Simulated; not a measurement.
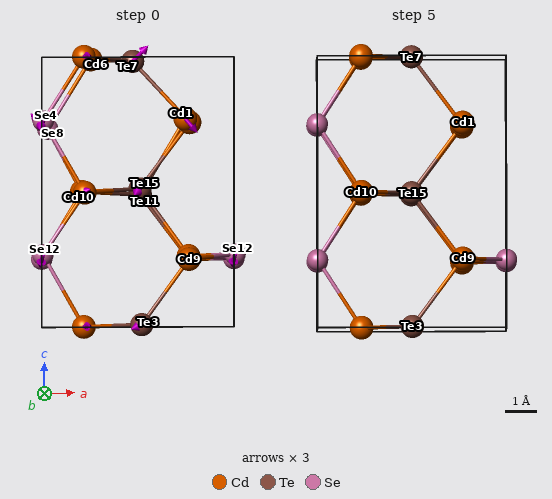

The structure of a crystal of Cd2TeSe (built on the database structure type) before (left) and after (right) a relaxation, at one scale. The purple arrows give the displacements (the part carried along by the change of the cell is left out), magnified 3 times.

Style: ball-and-stick. Shown: the cell of the calculation, reduced to other axes, along the b axis. Lengths and directions refer to the drawn axes.

Case: shaken.

All numbers below come from an electronic-structure code, DFT, PBEsol, plane waves, PAW. Settings: plane-wave cutoff 420 eV; k-point mesh 2 × 2 × 4; occupations fermi dirac; smearing width 0.05 eV; no spin polarisation; cell and atoms relaxed; force threshold 0.01 eV/Å; at most 120 steps.

Describe what moved and what it gained.

The energy falls by 108 meV per atom in 4 accepted moves (5 points after the start). Largest force component: 2.3 eV/Å at the start, 0.00091 eV/Å at the end. Pressure: 1.48 GPa at the start and 0.00 GPa at the end. At 1 point the geometry stayed and the basis and grid were re-selected for the new cell (energy shift of less than 0.05 meV per atom at most each time). The atom that moves furthest relative to the cell is a Se atom (0.30 Å along [−2 −1 1]). Largest moves by element: Se 0.30 Å, Te 0.26 Å, Cd 0.20 Å. The volume changes by +0.3 %, with a 6.323 → 6.217 Å (−1.7 %), b 8.828 → 8.946 Å (+1.3 %), c 8.893 → 8.946 Å (+0.6 %), α 88.2° → 90.0°, β 89.8° → 90.0°, γ 89.7° → 90.0°. Some distances before and after: Cd–Se 2.997 → 2.662 Å, Cd–Te 3.095 → 2.788 Å, Cd–Se 2.366 → 2.662 Å, Cd–Se 2.419 → 2.662 Å. Among the angles between lasting bonds that change: Cd–Se–Cd 120.3° → 107.1°, Te–Cd–Te 94.6° → 106.7°, Cd–Se–Cd 118.3° → 107.1°. The space group (tolerance 0.01 Å) goes from P1 (No. 1) to P-4m2 (No. 115). Cost: 36 s on 1 × NVIDIA H100 80GB HBM3 with 2 threads of AMD EPYC 7R13 Processor (Zen 3), on a shared host, peak memory 1.4 GiB.
